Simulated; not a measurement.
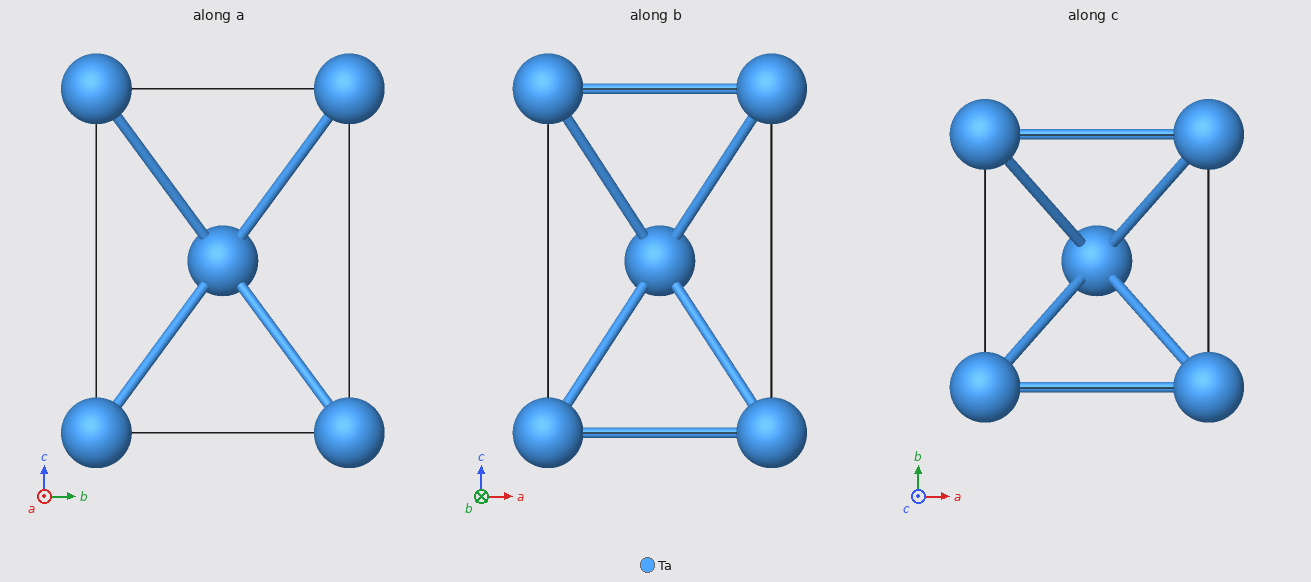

The figure gives a ball-and-stick picture of the atoms, viewed along the a axis, along the b axis and along the c axis. Thin lines show the conventional unit cell, with boundary atoms drawn in all their periodic places.

The lattice constants are a = 2.728 Å, b = 3.086 Å, c = 4.196 Å, α = 90.00°, β = 90.00°, γ = 90.00°.

The composition is Ta.

**What lattice type does the structure have?**

Body-centred orthorhombic.

**Identify the space group.**

Immm (No. 71), with Ta on 2a.

It derives from a structure as deposited in the Crystallography Open Database. The cell was then strained or its atoms displaced on purpose. The program was used for an electronic-structure calculation on it.

At this level of theory the cell isn't at rest (compressed, at 13 GPa), so its distances can differ from those at equilibrium, the more so the softer the solid.

Cost: the PBE single point behind this needed 13 s (wall time) on one thread (processor not recorded). The program was a development build.
